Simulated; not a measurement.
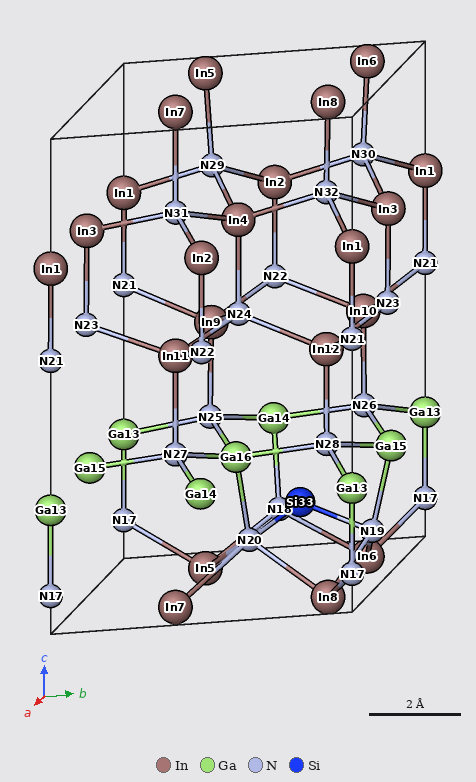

**Figure 1.** The structure as given in the input (ball-and-stick view of the cell of the calculation, seen slightly off an axis; atoms are numbered from 1 in the order of the input). An atom can appear more than once, as a periodic image.

# In12Ga4SiN16: one change and its effect

System: In12Ga4SiN16 (defect cell, 33 atoms in the cell, total charge +1).
Method of the first run: DFT PBE, scalar-relativistic, plane waves, PAW, spin-polarised.

The structure derives from a Materials Project entry. Text and figures count atoms from 1; the logs count them from 0 in places.

### The input, the first run
```yaml
crystal:
  lattice:
    - [6.98576, 0.0, 0.0]
    - [-3.49288, 6.049846, 0.0]
    - [0.0, 0.0, 11.354861]
  atoms:
    - { symbol: In, position: [0.0004903773, -7.05489e-05, 0.7386207608] }
    - { symbol: In, position: [0.0024554959, 0.5009734456, 0.7381451961] }
    - { symbol: In, position: [0.4999659657, -0.0013706209, 0.7384621847] }
    - { symbol: In, position: [0.4997906674, 0.5007029298, 0.7383846785] }
    - { symbol: In, position: [0.1538075648, 0.3076931883, -0.0100369994], spin: 0.2 }
    - { symbol: In, position: [0.1538462301, 0.8451409415, -0.0100281324], spin: 0.2 }
    - { symbol: In, position: [0.6662138321, 0.3326309623, -0.0109633371] }
    - { symbol: In, position: [0.6907820315, 0.8448766768, -0.0098751714], spin: 0.2 }
    - { symbol: In, position: [0.165422712, 0.3302065397, 0.4878480505] }
    - { symbol: In, position: [0.1654539667, 0.8343348839, 0.4878441127] }
    - { symbol: In, position: [0.6666878966, 0.332912384, 0.496551656] }
    - { symbol: In, position: [0.6691686102, 0.8341961309, 0.4878443723] }
    - { symbol: Ga, position: [-0.000410192, -0.0007063153, 0.2504810428] }
    - { symbol: Ga, position: [-0.0105743342, 0.4942162725, 0.2601092379] }
    - { symbol: Ga, position: [0.5045266561, 0.0091307648, 0.2599506567] }
    - { symbol: Ga, position: [0.5045504607, 0.4943263228, 0.2600036872] }
    - { symbol: "N", position: [-0.0006176153, -0.0008156368, 0.0772749562] }
    - { symbol: "N", position: [0.0604192357, 0.5296987902, 0.0855988867] }
    - { symbol: "N", position: [0.4685319581, -0.0623687855, 0.0857047327] }
    - { symbol: "N", position: [0.4685390844, 0.5298197639, 0.0857292912] }
    - { symbol: "N", position: [-0.0001278072, -0.0005208848, 0.5522872826] }
    - { symbol: "N", position: [0.0042726878, 0.501700362, 0.5482120518] }
    - { symbol: "N", position: [0.4979680635, -0.0044929346, 0.5484908038] }
    - { symbol: "N", position: [0.4979565095, 0.5016303848, 0.5484182722] }
    - { symbol: "N", position: [0.1625124295, 0.3251682825, 0.2970217169] }
    - { symbol: "N", position: [0.1624981681, 0.8362792293, 0.2970144886] }
    - { symbol: "N", position: [0.6661137419, 0.3325121923, 0.2973080962] }
    - { symbol: "N", position: [0.6736091832, 0.836311807, 0.2970400512] }
    - { symbol: "N", position: [0.1670623846, 0.3330344464, 0.8047211087] }
    - { symbol: "N", position: [0.1671888944, 0.8335438133, 0.8047197178] }
    - { symbol: "N", position: [0.6677423613, 0.3336783122, 0.7860553046] }
    - { symbol: "N", position: [0.6675151608, 0.833413738, 0.8048030805] }
    - { symbol: Si, position: [0.3323434379, 0.6656256889, 0.1349639193], spin: 0.2 }
magnetization:
  spin_polarized: true
total_charge: 1
basis:
  ecutwfc: 420
  fft_grid_basis: typed
kpoints:
  mp_grid: { grid: [3, 3, 1] }
hamiltonian:
  xc: pbe
  pseudopotentials: { kind: paw }
scf:
  occupations: { method: gaussian, width: 0.05 }
output:
  forces: true
  stress: false
  eigenvalues: true
  bader: true
  write_density: true
  volumetric_format: npy
  populations: true
```

Command:
```bash
dft run input.yaml --threads 4 --pin off --max-ram 10240MiB --backend cpu --events-out ev --progress --plain --runs-dir out
```

Hardware: 4 threads of Arm Neoverse V1, 24 GiB of memory available, shared host.

### Output, shortened to warnings, some set-up lines, iterations and results (the first run)
```
Basis set: ecut = 420 eV, 9415 PW (Γ), exchange–correlation on 96×96×160 points (8 copies of the dense FFT grid, shifted against one another)
Symmetry: 1 space group operations
k-points: 5 of 9 (time reversal used)
Initial density: superposition of atomic densities (chi_scale 0.1, normalization cell, long waves kept (reshape's long-wave potential 0.51 eV rms))
[...]
SCF iter   1: F=—  HF=-89103.062613 eV  |F-HF|=—  |Δ(HF+E_count)|=         —  Δρ=4.36e-2 (↑4.27e-2 ↓4.36e-2)  dr2=4.59e1  dr2_m=7.44e-2  M=0.123 μB ∫|m|=0.153 μB  β_m=0.30  …
SCF iter   2: F=—  HF=-89095.925561 eV  |F-HF|=—  |Δ(HF+E_count)|=    7.14e0  Δρ=2.66e-2 (↑2.57e-2 ↓2.66e-2)  dr2=1.83e1  dr2_m=3.69e-2  M=0.120 μB ∫|m|=0.141 μB  β_m=0.30  …
SCF iter   3: F=—  HF=-89092.343811 eV  |F-HF|=—  |Δ(HF+E_count)|=    3.58e0  Δρ=1.31e-2 (↑1.25e-2 ↓1.31e-2)  dr2=4.06e0  dr2_m=1.83e-2  M=0.128 μB ∫|m|=0.140 μB  β_m=0.30  …
SCF iter   4: F=—  HF=-89091.717065 eV  |F-HF|=—  |Δ(HF+E_count)|=   6.27e-1  Δρ=4.23e-3 (↑4.23e-3 ↓3.77e-3)  dr2=1.19e0  dr2_m=9.14e-3  M=0.137 μB ∫|m|=0.144 μB  β_m=0.30  …
SCF iter   5: F=—  HF=-89091.693438 eV  |F-HF|=—  |Δ(HF+E_count)|=   2.36e-2  Δρ=4.12e-3 (↑4.12e-3 ↓3.69e-3)  dr2=7.81e-1  dr2_m=4.62e-3  M=0.149 μB ∫|m|=0.155 μB  β_m=0.30  …
[... 12 lines ...]
SCF iter  18: F=—  HF=-89091.611864 eV  |F-HF|=—  |Δ(HF+E_count)|=   1.10e-7  Δρ=2.39e-6 (↑2.38e-6 ↓2.39e-6)  dr2=4.08e-7  dr2_m=8.59e-9  M=0.714 μB ∫|m|=0.740 μB  β_m=0.93  …
SCF iter  19: F=—  HF=-89091.611864 eV  |F-HF|=—  |Δ(HF+E_count)|=   1.24e-8  Δρ=2.01e-6 (↑2.01e-6 ↓1.85e-6)  dr2=1.91e-7  dr2_m=4.32e-10  M=0.714 μB ∫|m|=0.740 μB  β_m=0.83  …
SCF iter  20: F=—  HF=-89091.611864 eV  |F-HF|=—  |Δ(HF+E_count)|=   2.31e-8  Δρ=9.55e-7 (↑8.47e-7 ↓9.55e-7)  dr2=3.84e-8  dr2_m=4.26e-10  M=0.714 μB ∫|m|=0.740 μB  β_m=0.88  …
SCF iter  21: F=-89091.611864 eV  HF=-89091.611864 eV  |F-HF|=1.04e-8  |Δ(HF+E_count)|=   1.78e-9  Δρ=4.91e-7 (↑4.82e-7 ↓4.91e-7)  dr2=1.19e-8  dr2_m=5.18e-11  M=0.714 μB …
SCF 1 converged in 21 iterations: F = -89091.611864 eV  dr2 = 1.19e-8
SCF converged after 21 iterations
Magnetization: 0.7141 μB (145.8571 up, 145.1429 down)
Absolute magnetization: 0.7342 μB (∫|ρ↑−ρ↓|, with the PAW one-centre terms)
Spin contamination: 0.0049 ħ² per cell (⟨S²⟩ above its minimum at these occupations)
Per-site moments (μB) at R_I (Å): [(0.001719071257293337, 0.8727651405253597), (0.0006770626979641209, 0.8649156502550017), (0.0006656444779495795, 0.8653416388459422), (0.0006686282595102268, 0.8652608241290177), (0.0028299080981293453, 0.8699541172444613), (0.002825303544531134, …
Free energy (F): -89091.611864 eV
Harris-Foulkes:  -89091.611864 eV  (|F-HF|=1.04e-8)
Internal energy: -89091.607068 eV  (E = F + TS)
E sigma→0 (E₀):  -89091.609466 eV
Entropy (-TS):   -0.004796 eV (-0.145 meV/atom)
Fermi energy:    11.108109 eV
--- Per-component energies (eV) ---
  E_band       = -76.263048
  E_kinetic    = 5504.853232
  E_local      = -23675.924643  (includes V_loc(G=0)·N_el)
  E_nonlocal   = 6901.056920
  E_hartree    = 9765.827595
  E_xc         = -3858.743341
  E_vxc        = -2672.359578  (∫ρ·V_xc dr)
  E_paw        = -60408.144891  (= ΣΔE_a)
  E_vpaw       = -5665.547300  (= ΣTr[D̂ρ^β])
  E_aug_tail   = 0.001290  (compensation charges beyond the density's cutoff)
  E_ewald      = -23320.533230
  E_smearing   = -0.004796  (= −TS)
  E_closure    = 0.000000  (closes the sum)
  E_deformation_potential = 17.041163  (in the stress; not in F)
  Σ components = -89091.611864   (vs F -89091.611864, Δ=0.00e0)
--- Forces (eV/Å), atoms counted from 1 ---
[...]
```

The second run used a changed input.

### The two runs side by side

| quantity | the first run | the second run |
| --- | --- | --- |
| outcome | converged | converged |
| free energy per atom (eV) | −2699.7458 | −2699.4057 |
| gap on the mesh (eV) | 0.00 | 0.00 |
| net moment of the cell (μB) | 0.71 | 0.22 |
| absolute moment of the cell (μB) | 0.73 | 0.39 |
| largest force (eV/Å) | 0.427 | 0.030 |
| SCF iterations | 21 | 19 |
| irreducible k-points | 5 | 5 |
| plane waves at Γ | 9415 | 9415 |
| wall time (shared host) | 3 min | 3.1 min |

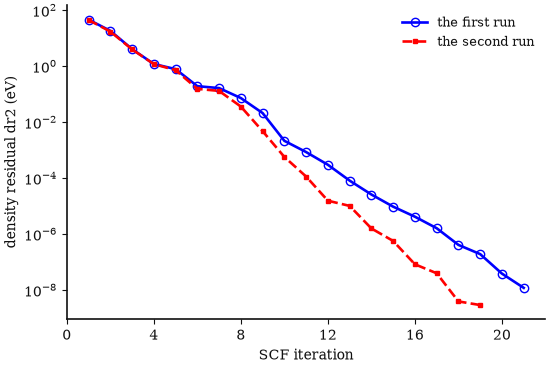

**Figure 2.** Convergence of the two runs: density residual dr2 against the SCF iteration. The first run takes 21 iterations in all, and the second run takes 19.

Which change of the input explains these differences?

The change (lines with − go, lines with + come):
```diff
-total_charge: 1
```

The total energies belong to different systems, so their difference says nothing on which is more stable or more accurate. The net moment of the cell goes from 0.71 to 0.22 μB. The largest force goes from 0.427 to 0.030 eV/Å. A charged cell is computed with a uniform neutralising background, so its energy and pressure depend on the cell and aren't those of a real crystal. The SCF takes 19 iterations against 21.

### Output, shortened to warnings, some set-up lines, iterations and results (the second run)
```
Basis set: ecut = 420 eV, 9415 PW (Γ), exchange–correlation on 96×96×160 points (8 copies of the dense FFT grid, shifted against one another)
Symmetry: 1 space group operations
k-points: 5 of 9 (time reversal used)
Initial density: superposition of atomic densities (chi_scale 0.1, normalization cell, long waves kept (reshape's long-wave potential 0.51 eV rms))
[...]
SCF iter   1: F=—  HF=-89090.763764 eV  |F-HF|=—  |Δ(HF+E_count)|=         —  Δρ=4.11e-2 (↑4.03e-2 ↓4.11e-2)  dr2=4.46e1  dr2_m=7.41e-2  M=0.073 μB ∫|m|=0.114 μB  β_m=0.30  …
SCF iter   2: F=—  HF=-89084.149388 eV  |F-HF|=—  |Δ(HF+E_count)|=    6.61e0  Δρ=2.47e-2 (↑2.40e-2 ↓2.47e-2)  dr2=1.72e1  dr2_m=3.67e-2  M=0.095 μB ∫|m|=0.126 μB  β_m=0.30  …
SCF iter   3: F=—  HF=-89081.087362 eV  |F-HF|=—  |Δ(HF+E_count)|=    3.06e0  Δρ=1.29e-2 (↑1.23e-2 ↓1.29e-2)  dr2=3.97e0  dr2_m=1.84e-2  M=0.105 μB ∫|m|=0.137 μB  β_m=0.30  …
SCF iter   4: F=—  HF=-89080.496923 eV  |F-HF|=—  |Δ(HF+E_count)|=   5.90e-1  Δρ=3.90e-3 (↑3.90e-3 ↓3.57e-3)  dr2=1.18e0  dr2_m=9.26e-3  M=0.117 μB ∫|m|=0.149 μB  β_m=0.30  …
SCF iter   5: F=—  HF=-89080.462776 eV  |F-HF|=—  |Δ(HF+E_count)|=   3.41e-2  Δρ=3.90e-3 (↑3.90e-3 ↓3.52e-3)  dr2=7.18e-1  dr2_m=4.84e-3  M=0.131 μB ∫|m|=0.163 μB  β_m=0.30  …
[... 10 lines ...]
SCF iter  16: F=—  HF=-89080.389277 eV  |F-HF|=—  |Δ(HF+E_count)|=   4.14e-7  Δρ=2.93e-6 (↑2.93e-6 ↓2.41e-6)  dr2=8.27e-8  dr2_m=1.73e-8  M=0.222 μB ∫|m|=0.388 μB  β_m=0.88  …
SCF iter  17: F=—  HF=-89080.389277 eV  |F-HF|=—  |Δ(HF+E_count)|=   1.28e-7  Δρ=1.50e-6 (↑1.45e-6 ↓1.50e-6)  dr2=3.95e-8  dr2_m=1.91e-9  M=0.222 μB ∫|m|=0.389 μB  β_m=0.75  …
SCF iter  18: F=—  HF=-89080.389277 eV  |F-HF|=—  |Δ(HF+E_count)|=   5.73e-9  Δρ=4.99e-7 (↑4.99e-7 ↓3.37e-7)  dr2=3.90e-9  dr2_m=3.08e-10  M=0.222 μB ∫|m|=0.389 μB  β_m=0.80  …
SCF iter  19: F=-89080.389277 eV  HF=-89080.389277 eV  |F-HF|=1.82e-9  |Δ(HF+E_count)|=   3.32e-9  Δρ=2.62e-7 (↑2.50e-7 ↓2.62e-7)  dr2=2.89e-9  dr2_m=2.99e-12  M=0.222 μB …
SCF 1 converged in 19 iterations: F = -89080.389277 eV  dr2 = 2.89e-9
SCF converged after 19 iterations
Magnetization: 0.2221 μB (146.1111 up, 145.8889 down)
Absolute magnetization: 0.3884 μB (∫|ρ↑−ρ↓|, with the PAW one-centre terms)
Spin contamination: 0.0307 ħ² per cell (⟨S²⟩ above its minimum at these occupations)
Per-site moments (μB) at R_I (Å): [(-0.000312638907800196, 0.8727651405253597), (-0.0003793197859423588, 0.8649156502550017), (-0.0003794946499227008, 0.8653416388459422), (-0.00037940956440410227, 0.8652608241290177), (2.2681287782425468e-7, 0.8699541172444613), (1.8820265051379855e-6, …
Free energy (F): -89080.389277 eV
Harris-Foulkes:  -89080.389277 eV  (|F-HF|=1.82e-9)
Internal energy: -89080.388731 eV  (E = F + TS)
E sigma→0 (E₀):  -89080.389004 eV
Entropy (-TS):   -0.000547 eV (-0.017 meV/atom)
Fermi energy:    11.438569 eV
--- Per-component energies (eV) ---
  E_band       = -66.498925
  E_kinetic    = 5521.667120
  E_local      = -23674.476814  (includes V_loc(G=0)·N_el)
  E_nonlocal   = 6904.389452
  E_hartree    = 9765.932339
  E_xc         = -3870.726734
  E_vxc        = -2687.796023  (∫ρ·V_xc dr)
  E_paw        = -60406.642154  (= ΣΔE_a)
  E_vpaw       = -5662.149470  (= ΣTr[D̂ρ^β])
  E_aug_tail   = 0.001292  (compensation charges beyond the density's cutoff)
  E_ewald      = -23320.533230
  E_smearing   = -0.000547  (= −TS)
  E_closure    = 0.000000  (closes the sum)
  Σ components = -89080.389277   (vs F -89080.389277, Δ=0.00e0)
--- Forces (eV/Å), atoms counted from 1 ---
[...]
```

For both runs: The k-point mesh may be coarse for a cell of this size, so the results may not be converged. For the first run: The cell is charged and computed with a neutralising background, so its energy and pressure depend on the cell and aren't those of a real crystal.
